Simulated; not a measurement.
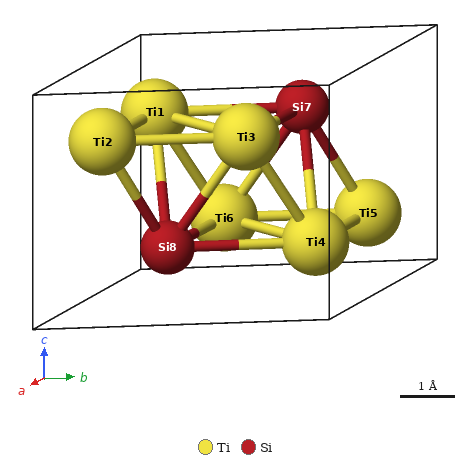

*The starting structure (ball-and-stick view of the cell of the calculation, seen slightly off an axis; atoms are numbered from 1 in the order of the input). An atom can appear more than once, as a periodic image.*

# Geometry relaxation, with input and output: Ti₃Si

Ti₃Si (P6₃/mmc, 8 atoms in the cell), computed with DFT r2SCAN, scalar-relativistic, plane waves, PAW, no spin polarisation.

The structure derives from a Materials Project entry. It belongs to a series of runs on one base structure; here: the database's cell, atoms relaxed. Figures and captions count atoms from 1; the log counts them from 0 in places.

The program's output:
```
Warning: output.stress: scf.convergence.dr2_threshold = 1e-7 eV (the SCF's general default) is looser than the 8e-10 eV advised for a printed stress (1e-10 eV for each atom of the cell: 8). What an SCF threshold leaves in a stress goes as its square root, and in the free energy as the threshold itself, and one threshold admits the most on a small cell: of the crystals measured, under no hybrid functional and no lock of the moments, on runs that ended without the residual-converged pass, on stresses that held no estimate of that error, the worst erred by over 100 MPa in a component at 1e-7 eV an atom and by under 5 at 1e-10. Every solve of this run answers to scf.convergence.dr2_threshold, and the tensor of one is reported: a single SCF on the reported geometry and on this run's grids (its basis.xc_grid and basis.ecutrho_ratio typed), with scf.convergence.dr2_threshold at 8e-10 eV or tighter, prints it and tightens no other solve. Else set scf.convergence.dr2_threshold to 8e-10 eV or tighter. The threshold is an SCF's pass mark: one that does not reach it within its budget of iterations ends unconverged, or closes short of it on a stop that the run arms, and scf.convergence.dr2_threshold's page says what that costs each kind of run
Engine: dft, x86_64-unknown-linux-gnu
Pseudopotentials: kind: paw
Pseudopotential: Ti, paw, valence charge 12, recommended cutoff 500 eV (meta_gga), Ti.paw
Pseudopotential: Si, paw, valence charge 4, recommended cutoff 500 eV (meta_gga), Si.paw
Functional definition: r2SCAN
  parameter k0 = 0.174
  parameter k1 = 0.065
  parameter a1 = 4.9479
  exchange = r2scan_x(k0 = k0, k1 = k1, a1 = a1)
  correlation = r2scan_c
Crystal: 8 atoms, lattice volume = 123.734 Å³
Basis set: ecut = 500 eV, 3155 PW (Γ), exchange–correlation on 180×180×144 points (64 copies of the dense FFT grid, shifted against one another)
Bands: 48, of which v1, the nominal top of the filled ones, is band 40 counted from 1 (39 counted from 0)
Symmetry: 24 space group operations
Space group: P63/mmc (ITA 194), of the structure as read, at distance tolerance 5.0e-5 Å
k-points: 35 of 288
Non-local potential: Ti, projectors of the file, l = 0: 3, l = 1: 2, l = 2: 3, l = 3: 1
Non-local potential: Si, projectors of the file, l = 0: 2, l = 1: 2, l = 2: 2
PAW form: soft (Blöchl's): semilocal exchange-correlation on the pseudo side does not see the compensation charge
PAW frozen core: Ti, regenerated for the run's functional (the file was generated under x = pbe(κ = 0.804, μ = 0.2195149727645171), c = pbe(β = 0.06672455060314922))
PAW frozen core: Si, regenerated for the run's functional (the file was generated under x = pbe(κ = 0.804, μ = 0.2195149727645171), c = pbe(β = 0.06672455060314922))
PAW one-centre angular grid: Ti, 590 points (default); XC on 160 Gauss nodes
PAW one-centre angular grid: Si, 302 points (default); XC on 160 Gauss nodes
Initial density: superposition of atomic densities (neutral atoms: chi_scale 0, normalization atom), corrected by the library's trained network
Initial wavefunctions: pseudopotential atomic-orbital guess
Functional: x = r2scan, c = r2scan; τ floored in thin density (d = 2e-4 eV/Å³)
SCF iter   1: F=—  HF=-16308.069989 eV  |F-HF|=—  |Δ(HF+E_count)|=         —  Δρ=1.49e-2  dr2=2.56e-1  dr2_τ=8.24e-2  ethr=1.77e-3  ⟨swp⟩=6.5  Hψ=6862  notcnv=0
preconditioner: auto → Kerker (q_TF=auto, 2.537 Å⁻¹)  [metal: Δε(μ)=0.045 eV  Ē_g=4.068 eV  σ=0.100 eV  W_gap=0.24  n_scr=26 (ndim 8)  ℏωp=18.9 eV  f_vac=0.000  D(μ)=6.70/eV (n_scr^D=70)]
SCF iter   2: F=—  HF=-16308.276054 eV  |F-HF|=—  |Δ(HF+E_count)|=   2.06e-1  Δρ=5.72e-3  dr2=3.61e-2  dr2_τ=2.46e-3  ethr=3.20e-4  ⟨swp⟩=2.2  Hψ=3393  notcnv=0  defer=44
SCF iter   3: F=—  HF=-16308.276993 eV  |F-HF|=—  |Δ(HF+E_count)|=   9.39e-4  Δρ=2.49e-3  dr2=6.41e-3  dr2_τ=4.16e-4  ethr=4.51e-5  ⟨swp⟩=2.0  Hψ=2054  notcnv=0  defer=44
SCF iter   4: F=—  HF=-16308.279066 eV  |F-HF|=—  |Δ(HF+E_count)|=   2.07e-3  Δρ=4.44e-4  dr2=2.70e-4  dr2_τ=7.46e-6  ethr=8.01e-6  ⟨swp⟩=2.0  Hψ=2133  notcnv=0  defer=44
SCF iter   5: F=—  HF=-16308.279198 eV  |F-HF|=—  |Δ(HF+E_count)|=   1.31e-4  Δρ=8.42e-5  dr2=7.84e-6  dr2_τ=3.62e-7  ethr=3.37e-7  ⟨swp⟩=2.0  Hψ=2225  notcnv=0  defer=44
SCF iter   6: F=-16308.279202 eV  HF=-16308.279202 eV  |F-HF|=1.50e-7  |Δ(HF+E_count)|=   4.11e-6  Δρ=1.87e-5  dr2=6.78e-7  dr2_τ=9.66e-9  ethr=3.12e-9  ⟨swp⟩=14.6  Hψ=13493  notcnv=0
SCF 1 converged in 6 iterations: F = -16308.279202 eV  dr2 = 6.78e-7
  greatest PAW one-centre occupation: 1.001 electrons in one spin orbital (limit 2), on the Ti atom at site 4 (counted from 0), in its partial waves of l = 1
relax step   1: F+E_penalty+E_count = -16308.27920164 eV  Δ(F+E_penalty+E_count) = +0.000e0 eV  max|allowed force component| = 7.755e-3 eV/Å  Δτ_max = 0.0000 Å  (6 SCF iters, dr2 threshold 2.50e-6 eV, accepted)
Initial density: handed on by an earlier stage of this run
Initial wavefunctions: those handed on with the density
iter 1 solved again at ethr=8.47e-10 eV; its pass at ethr=3.10e-3 eV (dr2=6.78e-7 eV) is discarded
SCF iter   1: F=—  HF=-16308.279202 eV  |F-HF|=—  |Δ(HF+E_count)|=         —  Δρ=1.87e-5  dr2=6.78e-7  dr2_τ=9.64e-9  ethr=8.47e-10  ⟨swp⟩=1.0  Hψ=4200  notcnv=0
preconditioner: auto → Kerker (q_TF=auto, 2.537 Å⁻¹)  [metal: Δε(μ)=0.044 eV  Ē_g=3.976 eV  σ=0.100 eV  W_gap=0.24  n_scr=26 (ndim 8)  ℏωp=18.9 eV  f_vac=0.000  D(μ)=6.70/eV (n_scr^D=70)]
SCF iter   2: F=—  HF=-16308.279202 eV  |F-HF|=—  |Δ(HF+E_count)|=   4.40e-8  Δρ=1.32e-5  dr2=3.55e-7  dr2_τ=2.67e-9  ethr=8.47e-10  ⟨swp⟩=1.0  Hψ=1636  notcnv=0
SCF iter   3: F=-16308.279202 eV  HF=-16308.279202 eV  |F-HF|=1.87e-10  |Δ(HF+E_count)|=   5.18e-9  Δρ=1.05e-6  dr2=1.36e-9  dr2_τ=1.11e-10  ethr=1.25e-10  ⟨swp⟩=6.2  Hψ=9904  notcnv=0
SCF 2 converged in 3 iterations: F = -16308.279202 eV  dr2 = 1.36e-9
  greatest PAW one-centre occupation: 1.001 electrons in one spin orbital (limit 2), on the Ti atom at site 5 (counted from 0), in its partial waves of l = 1
relax step   2: F+E_penalty+E_count = -16308.27920184 eV  Δ(F+E_penalty+E_count) = -1.997e-7 eV  max|allowed force component| = 8.161e-3 eV/Å  Δτ_max = 0.0000 Å  (3 SCF iters, accepted)
iter 1 solved again at ethr=1.71e-12 eV; its pass at ethr=3.10e-3 eV (dr2=1.37e-9 eV) is discarded
SCF iter   1: F=—  HF=-16308.279202 eV  |F-HF|=—  |Δ(HF+E_count)|=         —  Δρ=1.05e-6  dr2=1.36e-9  dr2_τ=1.11e-10  ethr=1.71e-12  ⟨swp⟩=2.0  Hψ=7167  notcnv=0
SCF iter   2: F=-16308.279202 eV  HF=-16308.279202 eV  |F-HF|=1.64e-11  |Δ(HF+E_count)|=  5.33e-10  Δρ=6.59e-7  dr2=5.84e-10  dr2_τ=2.00e-11  ethr=1.70e-12  ⟨swp⟩=6.0  Hψ=7002  notcnv=0
SCF 3 converged in 2 iterations: F = -16308.279202 eV  dr2 = 5.84e-10
```

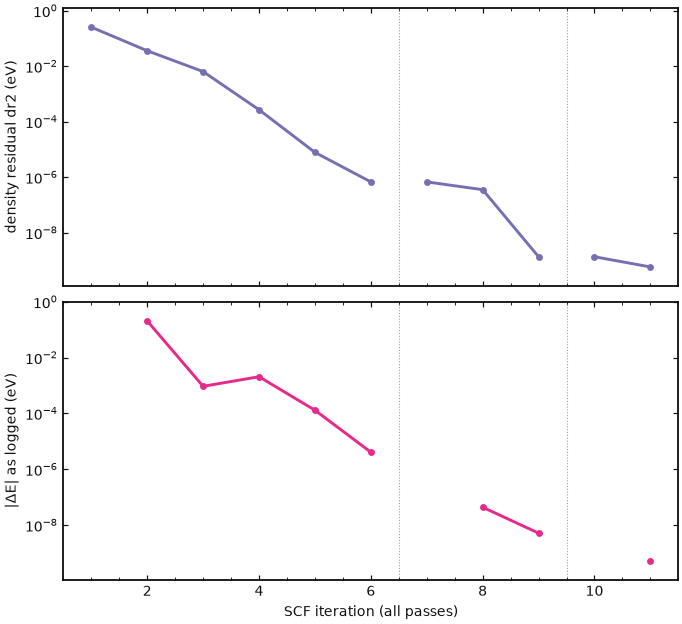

*Convergence of the self-consistent field: density residual dr2 and size of the energy change against the SCF iteration. Dotted lines part the SCF passes that the log prints in full.*

```
SCF converged after 2 iterations
Free energy (F): -16308.279202 eV
Harris-Foulkes:  -16308.279202 eV  (|F-HF|=1.64e-11)
Internal energy: -16308.245712 eV  (E = F + TS)
E sigma→0 (E₀):  -16308.262457 eV
Entropy (-TS):   -0.033489 eV (-4.186 meV/atom)
Fermi energy:    13.920852 eV
--- Per-component energies (eV) ---
  E_band       = -926.153551
  E_kinetic    = 1729.132603
  E_local      = -5175.643175  (includes V_loc(G=0)·N_el)
  E_nonlocal   = 94.431835
  E_hartree    = 2180.738647
  E_xc         = -665.907641
  E_vxc        = -904.485169  (∫ρ·V_xc dr)
  E_paw        = -7382.075219  (= ΣΔE_a)
  E_vpaw       = -1090.087240  (= ΣTr[D̂ρ^β])
  E_aug_tail   = 0.000535  (compensation charges beyond the density's cutoff)
  E_vtau       = 59.019628  (kinetic-family band-sum trace: ∫τ·v_τ [+ j·A + Jᵃ·Aᵃ] dr)
  E_ewald      = -7087.249688
  E_core_change = -1.673609  (= ΣΔE_core)
  E_smearing   = -0.033489  (= −TS)
  E_closure    = -0.000000  (closes the sum)
  Σ components = -16308.279202   (vs F -16308.279202, Δ=0.00e0)
--- Forces (eV/Å), atoms counted from 1 ---
  atom   1  Ti     0.00706774     0.00408056     0.00000000
  atom   2  Ti    -0.00706774     0.00408056     0.00000000
  atom   3  Ti     0.00000000    -0.00816113     0.00000000
  atom   4  Ti    -0.00706774    -0.00408056     0.00000000
  atom   5  Ti     0.00706774    -0.00408056     0.00000000
  atom   6  Ti     0.00000000     0.00816113     0.00000000
  atom   7  Si    -0.00000000    -0.00000000     0.00000000
  atom   8  Si    -0.00000000     0.00000000     0.00000000
  max |Σ_I F_I| component: 2.40e-17 eV/Å
--- Stress (GPa, compression-positive) ---
       -0.199541      -0.000000       0.000000
       -0.000000      -0.199541       0.000000
        0.000000       0.000000      -0.167981
  P = ⅓ Tr σ = -0.1890 GPa (-1.890 kbar)
--- Band table (eV; the first three rows and the last of 35) ---
  k-point 0: bands = ["-45.2272", "-45.0980", "-45.0945", "-45.0945", "-45.0330", "-45.0330", "-20.7353", "-20.7344", "-20.5962", "-20.5962", "-20.5664", "-20.5166", "-20.5166", "-20.4781", "-20.4781", "-20.3430", "-20.1893", "-20.1893", "-20.1191", "-20.1159", "-19.9881", "-19.9881", "-19.9780", "-19.9780", "3.5982", "5.7635", "10.1208", "10.2892", "10.2892", "10.7098", "10.7098", "10.9864", "11.5810", "11.9555", "12.0848", "12.0848", "12.4781", "12.4781", "13.0350", "13.4747", "14.4236", "14.4236", "14.5155", "14.5433", "14.5433", "15.8216", "15.8216", "15.9030"]
  k-point 1: bands = ["-45.2223", "-45.1029", "-45.0922", "-45.0922", "-45.0354", "-45.0354", "-20.7331", "-20.7287", "-20.6322", "-20.6322", "-20.5560", "-20.5386", "-20.5386", "-20.4273", "-20.4273", "-20.3346", "-20.1806", "-20.1806", "-20.1363", "-20.1278", "-19.9882", "-19.9882", "-19.9790", "-19.9790", "3.7064", "5.7188", "10.1569", "10.3313", "10.3313", "10.5836", "10.8376", "10.8376", "11.4122", "12.1516", "12.1516", "12.3127", "12.3127", "12.3332", "13.1191", "13.5335", "14.3689", "14.3689", "14.5680", "14.5680", "14.6107", "15.7710", "15.8711", "15.8711"]
  k-point 2: bands = ["-45.2084", "-45.1170", "-45.0855", "-45.0855", "-45.0420", "-45.0420", "-20.7271", "-20.7176", "-20.6758", "-20.6758", "-20.5895", "-20.5895", "-20.5206", "-20.3417", "-20.3417", "-20.3107", "-20.1936", "-20.1675", "-20.1675", "-20.1524", "-19.9888", "-19.9888", "-19.9817", "-19.9817", "4.0116", "5.5792", "10.0034", "10.0119", "10.4620", "10.4620", "11.2057", "11.2057", "11.3983", "11.9162", "11.9162", "12.3272", "12.3272", "12.8286", "13.2594", "13.5982", "14.2192", "14.2192", "14.4976", "14.4976", "14.8902", "15.4923", "15.8449", "15.8449"]
  k-point 34: bands = ["-45.1303", "-45.1303", "-45.0966", "-45.0966", "-45.0638", "-45.0638", "-20.6659", "-20.6659", "-20.5838", "-20.5838", "-20.5039", "-20.5039", "-20.3940", "-20.3940", "-20.3844", "-20.3844", "-20.2566", "-20.2566", "-20.1343", "-20.1343", "-20.1343", "-20.1343", "-20.0190", "-20.0190", "5.4981", "5.4981", "8.7641", "8.7641", "9.8526", "9.8526", "11.4186", "11.4186", "11.8073", "11.8073", "13.2261", "13.2261", "13.2346", "13.2346", "13.4512", "13.4512", "14.2475", "14.2475", "14.6331", "14.6331", "14.6520", "14.6520", "15.2831", "15.2831"]
--- Relaxed structure (2 steps of the walk, 2 accepted, 0 SCFs on fresh bases) ---
  F+E_penalty+E_count = -16308.27920184 eV   max|allowed force component| = 8.161e-3 eV/Å
  atoms:
    - { symbol: Ti, position: [0.34359996, 0.17179998, 0.75] }
    - { symbol: Ti, position: [0.82820002, 0.17179998, 0.75] }
    - { symbol: Ti, position: [0.8282000199999999, 0.65640004, 0.75] }
    - { symbol: Ti, position: [0.6564000400000001, 0.82820002, 0.25] }
    - { symbol: Ti, position: [0.17179998, 0.82820002, 0.25] }
    - { symbol: Ti, position: [0.17179998, 0.34359996, 0.25] }
    - { symbol: Si, position: [0.3333333333333333, 0.6666666666666666, 0.75] }
    - { symbol: Si, position: [0.6666666666666666, 0.3333333333333333, 0.25] }
```

Trajectory as extended XYZ (Å, eV, eV/Å), 2 frames, from step=1 to step=2:
```
8
Lattice="5.6313 0.0000 0.0000 -2.8157 4.8769 0.0000 0.0000 0.0000 4.5055" Properties=species:S:1:pos:R:3:forces:R:3 step=1 energy=-16308.27920
Ti    1.4512    0.8378    3.3791    0.0067   0.0039   0.0000
Ti    4.1801    0.8378    3.3791   -0.0067   0.0039   0.0000
Ti    2.8157    3.2012    3.3791    0.0000  -0.0078   0.0000
Ti    1.3645    4.0390    1.1264   -0.0067  -0.0039   0.0000
Ti   -1.3645    4.0390    1.1264    0.0067  -0.0039   0.0000
Ti    0.0000    1.6757    1.1264    0.0000   0.0078   0.0000
Si    0.0000    3.2512    3.3791    0.0000   0.0000   0.0000
Si    2.8157    1.6256    1.1264    0.0000   0.0000   0.0000
8
Lattice="5.6313 0.0000 0.0000 -2.8157 4.8769 0.0000 0.0000 0.0000 4.5055" Properties=species:S:1:pos:R:3:forces:R:3 step=2 energy=-16308.27920
Ti    1.4512    0.8378    3.3791    0.0071   0.0041   0.0000
Ti    4.1801    0.8378    3.3791   -0.0071   0.0041   0.0000
Ti    2.8157    3.2012    3.3791    0.0000  -0.0082   0.0000
Ti    1.3645    4.0390    1.1264   -0.0071  -0.0041   0.0000
Ti   -1.3645    4.0390    1.1264    0.0071  -0.0041   0.0000
Ti    0.0000    1.6757    1.1264    0.0000   0.0082   0.0000
Si    0.0000    3.2512    3.3791    0.0000   0.0000   0.0000
Si    2.8157    1.6256    1.1264    0.0000   0.0000   0.0000
```

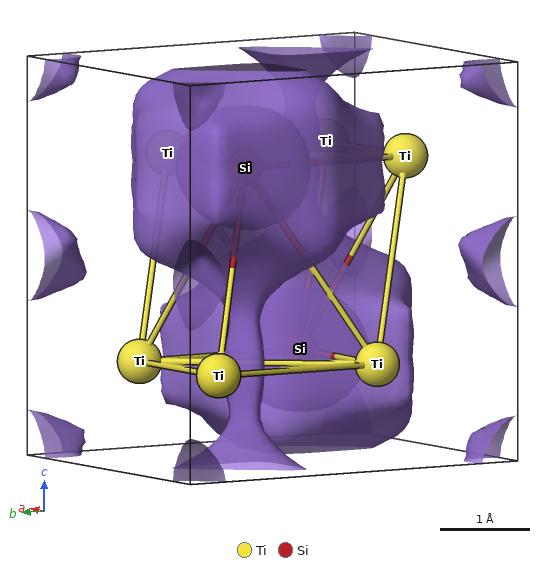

*Isosurface of the ELF at 0.6 (purple), seen at an oblique angle. Only the valence region is drawn (cores and ρ < 0.01 e/Å³ removed). Sticks mark near contacts. The outline is the cell set on symmetry axes.*

Profiles from the grid: Ti–Ti (2.73 Å): the ELF is about 0.25 at the midpoint; no localised pair between them. Ti–Si (2.75 Å): the ELF is about 0.40 at the midpoint. The fields are those of the smooth PAW valence density.

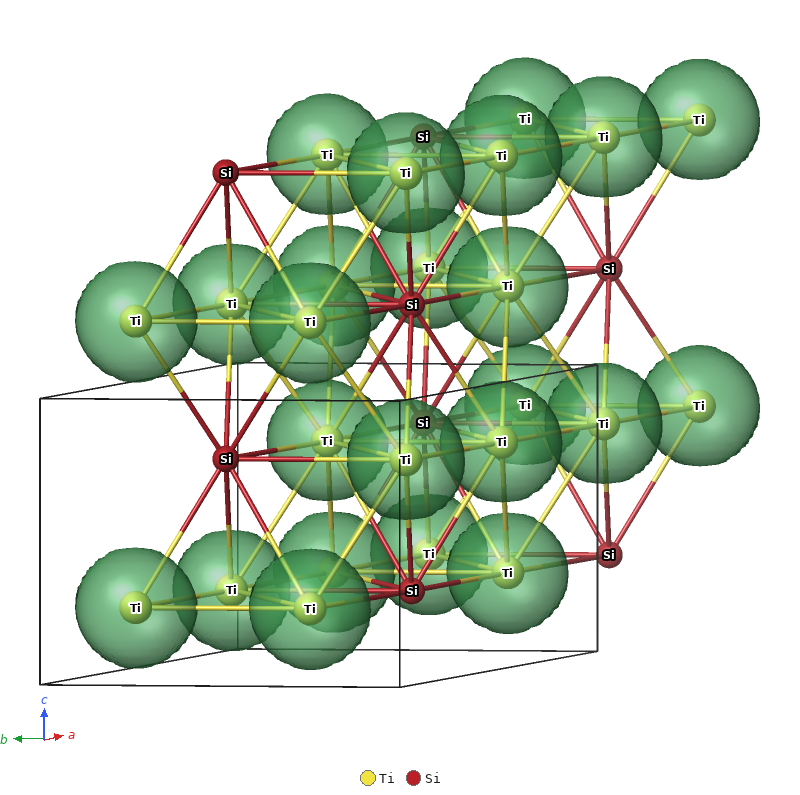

*Isosurface of the valence pseudo-density at 0.5 e/Å³ (green), seen at an oblique angle. Sticks mark near contacts. The outline is the cell set on symmetry axes.*

At this value the density breaks into separate islands; it holds about 65 % of the electrons treated as valence (semicore included). It is pinched off along the Ti–Ti (2.73 Å), Ti–Si (2.75 Å), Ti–Ti (2.81 Å) and Ti–Si (2.82 Å) contacts. On the grid the lowest density along these lines, outside the cores, is 0.24 e/Å³ (Ti–Ti, 2.73 Å), 0.25 e/Å³ (Ti–Si, 2.75 Å), 0.2 e/Å³ (Ti–Ti, 2.81 Å) and 0.22 e/Å³ (Ti–Si, 2.82 Å).

The run was set up as follows.

The input:
```yaml
crystal:
  lattice:
    - [5.6313135898, 0.0, 0.0]
    - [-2.8156567949, 4.8768606255, 0.0]
    - [0.0, 0.0, 4.50545247]
  atoms:
    - { symbol: Ti, position: [0.34359996, 0.17179998, 0.75] }
    - { symbol: Ti, position: [0.82820002, 0.17179998, 0.75] }
    - { symbol: Ti, position: [0.82820002, 0.65640004, 0.75] }
    - { symbol: Ti, position: [0.65640004, 0.82820002, 0.25] }
    - { symbol: Ti, position: [0.17179998, 0.82820002, 0.25] }
    - { symbol: Ti, position: [0.17179998, 0.34359996, 0.25] }
    - { symbol: Si, position: [0.33333333, 0.66666667, 0.75] }
    - { symbol: Si, position: [0.66666667, 0.33333333, 0.25] }
basis:
  ecutwfc: 500
kpoints:
  mp_grid: { grid: [6, 6, 8] }
hamiltonian:
  xc: r2scan
scf:
  occupations: { method: gaussian, width: 0.1 }
output:
  forces: true
  stress: true
  eigenvalues: true
  write_density: true
  write_potential: true
  elf: true
  volumetric_format: npy
relax:
  adjacent_minimum: "off"
  f_tol: 0.01
  max_steps: 40
```

Launch command:
```bash
dft run input.yaml --threads 2 --pin off --max-ram 5120MiB --backend cpu --events-out ev --progress --plain --runs-dir out
```

Key numbers:

```json
{"quantity": "outcome", "value": "converged"}
{"quantity": "space group (tolerance 0.01 Å)", "value": "P6₃/mmc (194)"}
{"quantity": "electrons treated", "value": "80"}
{"quantity": "free energy", "value": "−16308.2792 eV"}
{"quantity": "Fermi energy", "value": "13.921 eV"}
{"quantity": "gap on the k-point mesh", "value": "none (metallic)"}
{"quantity": "pressure", "value": "−0.19 GPa"}
{"quantity": "final volume", "value": "123.73 Å³"}
{"quantity": "largest force (length of the vector) at the end", "value": "0.008 eV/Å"}
{"quantity": "final cell", "value": "a = 5.631 Å, b = 5.631 Å, c = 4.505 Å, α = 90.00°, β = 90.00°, γ = 120.00°"}
{"quantity": "hardware", "value": "2 threads of AMD EPYC (Zen 3), 32 GiB of memory available, shared host"}
{"quantity": "wall time", "value": "26 s (CPU time 51 s)"}
{"quantity": "peak memory", "value": "0.98 GiB"}
```

Notes:

The program warns: the SCF threshold is looser than advised for the printed stress.
